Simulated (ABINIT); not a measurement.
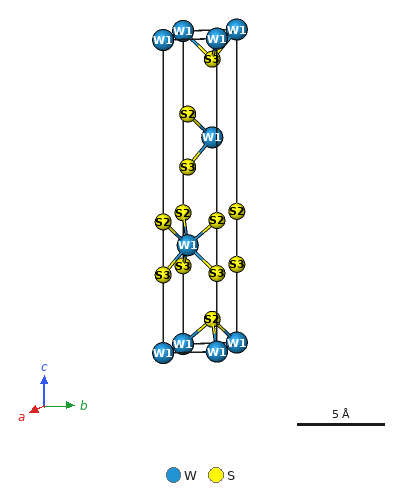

*The structure as given in the input (ball-and-stick view of the cell 3 times as large as that of the calculation, set on its symmetry axes, seen slightly off an axis; atoms are numbered from 1 in the order of the input).*

**Run report: WS₂, band-structure run (part 1 of 3)**

The run: band-structure run of WS₂ (3 atoms in the cell). Method and program: Kohn-Sham DFT of a periodic cell, r2SCAN, JTH PAW PBE v2.0, no spin polarisation (ABINIT 10.8.3).

The structure derives from an entry of the Crystallography Open Database.

**What the program printed**
```
.Version 10.8.3 of ABINIT
 DATASET    1 : space group R3 m (#160); Bravais hR (rhombohedral)
================================================================================
 Values of the parameters that define the memory need for DATASET  1.
     intxc =       0    ionmov =       0      iscf =      17    lmnmax =      18
     lnmax =       6     mgfft =      54  mpssoang =       3    mqgrid =    3001
     natom =       3  nloc_mem =       2    nspden =       1   nspinor =       1
    nsppol =       1      nsym =       6    n1xccc =       1    ntypat =       2
    occopt =       3   xclevel =       2
       mpw =        2044          nfft =      157464          nkpt =          65
 PAW method is used; the additional fine FFT grid is defined by:
   mgfftf=        80    nfftf =    512000
================================================================================
================================================================================

 DATASET    2 : space group R3 m (#160); Bravais hR (rhombohedral)
================================================================================
 Values of the parameters that define the memory need for DATASET  2.
     intxc =       0    ionmov =       0      iscf =      -2    lmnmax =      18
     lnmax =       6     mgfft =      54  mpssoang =       3    mqgrid =    3001
     natom =       3  nloc_mem =       2    nspden =       1   nspinor =       1
    nsppol =       1      nsym =       6    n1xccc =       1    ntypat =       2
    occopt =       3   xclevel =       2
       mpw =        2038          nfft =      157464          nkpt =          22
 PAW method is used; the additional fine FFT grid is defined by:
   mgfftf=        80    nfftf =    512000
================================================================================
================================================================================

--------------------------------------------------------------------------------
------------- Echo of variables that govern the present computation ------------
--------------------------------------------------------------------------------
 -outvars: echo values of preprocessed input variables --------
            acell      1.0000000000E+00  1.0000000000E+00  1.0000000000E+00 Bohr
              amu      1.83850000E+02  3.20660000E+01
             ecut      2.40000000E+01 Hartree
           enunit           1
           getden1          0
           getden2          1
          getkden1          0
          getkden2          1
             iscf1         17
             iscf2         -2
              ixc     -497498
           jdtset        1    2
           kptopt1          1
           kptopt2         -2
         kptrlatt        8    0    0      0    8    0      0    0    8
          kptrlen1     4.77420408E+01
          kptrlen2     3.00000000E+01
            natom           3
            nband1         17
            nband2         23
           nbdbuf1          0
           nbdbuf2          4
           ndtset           2
           ndivsm1          0
           ndivsm2          8
            ngfft          54      54      54
          ngfftdg          80      80      80
             nkpt1         65
             nkpt2         22
            nstep         100
             nsym           6
           ntypat           2
           occopt           3
        pawecutdg      4.60000000E+01 Hartree
         pawxcdev           0
        prtebands           0
           prteig1          0
           prteig2          1
          prtkden           1
           prtvol1          0
           prtvol2         -3
            prtwf           0
            rprim      2.9838775508E+00  1.7227425073E+00  1.1647012015E+01
                      -2.9838775508E+00  1.7227425073E+00  1.1647012015E+01
                       0.0000000000E+00 -3.4454850143E+00  1.1647012015E+01
           shiftk1     0.00000000E+00  0.00000000E+00  0.00000000E+00
           shiftk2     5.00000000E-01  5.00000000E-01  5.00000000E-01
          spgroup         160
           tolvrs1     1.00000000E-07
           tolvrs2     0.00000000E+00
           tolwfr1     0.00000000E+00
           tolwfr2     1.00000000E-11
           tsmear      1.83747000E-03 Hartree
            typat      1  2  2
          usekden           1
           useylm           1
           xangst      0.0000000000E+00  0.0000000000E+00  0.0000000000E+00
                      -2.0166039631E-18  9.2235842316E-11  1.0742689993E+01
                      -9.6773893113E-17  1.1911257354E-10  1.3873046990E+01
            xcart      0.0000000000E+00  0.0000000000E+00  0.0000000000E+00
                      -3.8108291946E-18  1.7430048097E-10  2.0300741942E+01
                      -1.8287615412E-16  2.2509014214E-10  2.6216259344E+01
             xred      0.0000000000E+00  0.0000000000E+00  0.0000000000E+00
                       5.8100000000E-01  5.8100000000E-01  5.8100000000E-01
                       7.5030000000E-01  7.5030000000E-01  7.5030000000E-01
            znucl       74.00000   16.00000

================================================================================

 chkinp: Checking input parameters for consistency, jdtset=   1.

 chkinp: Checking input parameters for consistency, jdtset=   2.

================================================================================
== DATASET  1 ==================================================================

--- !DatasetInfo
iteration_state: {dtset: 1, }
dimensions: {natom: 3, nkpt: 65, mband: 17, nsppol: 1, nspinor: 1, nspden: 1, mpw: 2044, }
cutoff_energies: {ecut:  24.0, pawecutdg:  46.0, }
electrons: {nelect:   2.60000000E+01, charge:   0.00000000E+00, occopt:   3.00000000E+00, tsmear:   1.83747000E-03, }
meta: {optdriver: 0, ionmov: 0, optcell: 0, iscf: 17, paral_kgb: 0, }
...

 Real(R)+Recip(G) space primitive vectors, cartesian coordinates (Bohr,Bohr^-1):
 R(1)=  2.9838776  1.7227425 11.6470120  G(1)=  0.1675672  0.0967450  0.0286196
 R(2)= -2.9838776  1.7227425 11.6470120  G(2)= -0.1675672  0.0967450  0.0286196
 R(3)=  0.0000000 -3.4454850 11.6470120  G(3)=  0.0000000 -0.1934899  0.0286196
 Unit cell volume ucvol=  3.5922549E+02 bohr^3
 Angles (23,13,12)=  2.84426739E+01  2.84426739E+01  2.84426739E+01 degrees

 Coarse grid specifications (used for wave-functions):

 getcut: wavevector=  0.0000  0.0000  0.0000  ngfft=  54  54  54
         ecut(hartree)=     24.000   => boxcut(ratio)=   2.01656

 Fine grid specifications (used for densities):

 getcut: wavevector=  0.0000  0.0000  0.0000  ngfft=  80  80  80
         ecut(hartree)=     46.000   => boxcut(ratio)=   2.15744

--- Pseudopotential description ------------------------------------------------
- pspini: atom type   1  psp file is ./W.GGA_PBE-JTH.xml
 Pseudopotential format is: paw10
 basis_size (lnmax)=  6 (lmn_size= 18), orbitals=   0   0   1   1   2   2
 Spheres core radius: rc_sph= 2.41188978
 Shapefunction is BESSEL type: shapef(r,l)=aa(1,l)*jl(q(1,l)*r)+aa(2,l)*jl(q(2,l)*r)
 Radius for shape functions =  2.10354610
 Compensation charge density is not taken into account in XC energy/potential

- pspini: atom type   2  psp file is ./S.GGA_PBE-JTH.xml
 Pseudopotential format is: paw10
 basis_size (lnmax)=  4 (lmn_size=  8), orbitals=   0   0   1   1
 Spheres core radius: rc_sph= 1.90380259
 Shapefunction is SIN type: shapef(r)=[sin(pi*r/rshp)/(pi*r/rshp)]**2
 Radius for shape functions =  1.40128485
 Compensation charge density is not taken into account in XC energy/potential

   1.39209700E+03                                ecore*ucvol(ha*bohr**3)
--------------------------------------------------------------------------------

================================================================================

--- !BeginCycle
iteration_state: {dtset: 1, }
solver: {iscf: 17, nstep: 100, nline: 4, wfoptalg: 10, }
tolerances: {tolvrs: 1.00E-07, }
...

     iter   Etot(hartree)      deltaE(h)  residm     nres2
 ETOT  1  -38.332008296495    -3.833E+01 1.360E+01 7.964E+01
 ETOT  2  -42.605581745112    -4.274E+00 1.023E-01 1.820E+02
 ETOT  3  -42.504707459580     1.009E-01 5.016E-02 3.890E+01
 ETOT  4  -42.487159996566     1.755E-02 1.373E-02 8.249E+00
 ETOT  5  -42.482285845380     4.874E-03 3.808E-03 2.338E-01
 ETOT  6  -42.482764845570    -4.790E-04 2.286E-03 2.894E-01
 ETOT  7  -42.482601206873     1.636E-04 2.532E-03 1.111E-02
 ETOT  8  -42.482607419338    -6.212E-06 2.594E-03 1.214E-03
 ETOT  9  -42.482607820007    -4.007E-07 7.598E-04 5.444E-04
 ETOT 10  -42.482607736548     8.346E-08 7.989E-04 8.876E-05
 ETOT 11  -42.482607757815    -2.127E-08 1.558E-04 1.319E-05
 ETOT 12  -42.482607756032     1.783E-09 1.520E-04 4.950E-07
 ETOT 13  -42.482607756726    -6.935E-10 3.256E-05 1.634E-07
 ETOT 14  -42.482607756689     3.682E-11 2.831E-05 3.739E-08

 At SCF step   14       nres2   =  3.74E-08 < tolvrs=  1.00E-07 =>converged.

Result for kinetic energy density :

--------------------------------------------------------------------------------
 Total kinetic energy density [Ha/Bohr^3]
)     Maximum=    5.1098E-01  at reduced coord.    0.7375    0.7500    0.7500
)     Minimum=    1.3703E-03  at reduced coord.    0.1750    0.1625    0.1625
   Integrated=    1.5817E+01
--------------------------------------------------------------------------------

 Cartesian components of stress tensor (hartree/bohr^3)
  sigma(1 1)= -1.16864308E-04  sigma(3 2)= -9.16146228E-14
  sigma(2 2)= -1.16864308E-04  sigma(3 1)=  0.00000000E+00
  sigma(3 3)= -7.53133203E-05  sigma(2 1)=  0.00000000E+00

--- !ResultsGS
iteration_state: {dtset: 1, }
comment   : Summary of ground state results
lattice_vectors:
- [  2.9838776,   1.7227425,  11.6470120, ]
- [ -2.9838776,   1.7227425,  11.6470120, ]
- [  0.0000000,  -3.4454850,  11.6470120, ]
lattice_lengths: [  12.14596,   12.14596,   12.14596, ]
lattice_angles: [ 28.443,  28.443,  28.443, ] # degrees, (23, 13, 12)
lattice_volume:   3.5922549E+02
convergence: {deltae:  3.682E-11, res2:  3.739E-08, residm:  2.831E-05, diffor: null, }
etotal    :  -4.24826078E+01
entropy   :   0.00000000E+00
fermie    :   2.93085447E-01
cartesian_stress_tensor: # hartree/bohr^3
- [ -1.16864308E-04,   0.00000000E+00,   0.00000000E+00, ]
- [  0.00000000E+00,  -1.16864308E-04,  -9.16146228E-14, ]
- [  0.00000000E+00,  -9.16146228E-14,  -7.53133203E-05, ]
pressure_GPa:   3.0308E+00
xred      :
- [  0.0000E+00,   0.0000E+00,   0.0000E+00,  W]
- [  5.8100E-01,   5.8100E-01,   5.8100E-01,  S]
- [  7.5030E-01,   7.5030E-01,   7.5030E-01,  S]
cartesian_forces: # hartree/bohr
- [ -1.27702792E-18,  -6.83638569E-19,  -1.19934143E-02, ]
- [  1.54912185E-18,   6.71010643E-19,   6.30270939E-03, ]
- [ -2.72093936E-19,   1.26279256E-20,   5.69070489E-03, ]
force_length_stats: {min:   5.69070489E-03, max:   1.19934143E-02, mean:   7.99560952E-03, }
...

 Integrated electronic density in atomic spheres:
 ------------------------------------------------
 Atom  Sphere_radius  Integrated_density
    1        2.41189         11.75363032
    2        1.90380          3.62060211
    3        1.90380          3.63846543

================================================================================

 ----iterations are completed or convergence reached----

 Mean square residual over all n,k,spin=   60.827E-09; max=  28.309E-06
 reduced coordinates (array xred) for    3 atoms
       0.000000000000      0.000000000000      0.000000000000
       0.581000000000      0.581000000000      0.581000000000
       0.750300000000      0.750300000000      0.750300000000
 rms dE/dt=  9.8817E-02; max dE/dt=  1.4000E-01; dE/dt below (all hartree)
    1       0.139995424980      0.139995424980      0.139995424980
    2      -0.073099747164     -0.073099747164     -0.073099747164
    3      -0.065971723372     -0.065971723372     -0.065971723372

 cartesian coordinates (angstrom) at end:
    1      0.00000000000000     0.00000000000000     0.00000000000000
    2     -0.00000000000000     0.00000000009224    10.74268999264117
    3     -0.00000000000000     0.00000000011911    13.87304699049685

 cartesian forces (hartree/bohr) at end:
    1     -0.00000000000000    -0.00000000000000    -0.01199341427561
    2      0.00000000000000     0.00000000000000     0.00630270938901
    3     -0.00000000000000     0.00000000000000     0.00569070488659
 frms,max,avg= 4.8984153E-03 1.1993414E-02   0.000E+00  0.000E+00 -2.644E-05 h/b

 cartesian forces (eV/Angstrom) at end:
    1     -0.00000000000000    -0.00000000000000    -0.61672615857004
    2      0.00000000000000     0.00000000000000     0.32409834770528
    3     -0.00000000000000     0.00000000000000     0.29262781086476
 frms,max,avg= 2.5188664E-01 6.1672616E-01   0.000E+00  0.000E+00 -1.360E-03 e/A
 length scales=  1.000000000000  1.000000000000  1.000000000000 bohr
              =  0.529177210544  0.529177210544  0.529177210544 angstroms
 Fermi (or HOMO) energy (eV) =   7.97526   Average Vxc (eV)= -11.63017
 Eigenvalues (   eV  ) for nkpt=  65  k points:
 kpt#   1, nband= 17, wtk=  0.00195, kpt=  0.0000  0.0000  0.0000 (reduced coord)
 -69.29973  -32.87724  -32.69716  -32.69716   -9.02819   -6.95133   -0.56775    3.67583
   3.67583    4.96051    4.96051    5.70278    6.16197    9.73760    9.73760   10.06102
  10.06102
 prteigrs : prtvol=0 or 1, do not print more k-points.

--- !EnergyTerms
iteration_state     : {dtset: 1, }
comment             : Components of total free energy in Hartree
kinetic             :  1.58171541691449E+01
hartree             :  2.79366583179093E+01
xc                  : -1.43034180282585E+01
Ewald energy        : -5.99631140753819E+01
psp_core            :  3.87527348340523E+00
local_psp           : -6.99246399242717E+01
PAW spherical_terms :  5.40794956592846E+01
internal            : -4.24825903981681E+01
'-kT*entropy'       : -3.18550632700942E-09
total_energy        : -4.24825904013536E+01
total_energy_eV     : -1.15601017614104E+03
...
```

Timing: the r2SCAN band structure behind this (3 atoms in its input) took 13 min of wall time on one thread of Intel Xeon 6975P-C (Granite Rapids). Launch command: `abinit run.abi > log 2>&1`. The host was shared with other jobs.
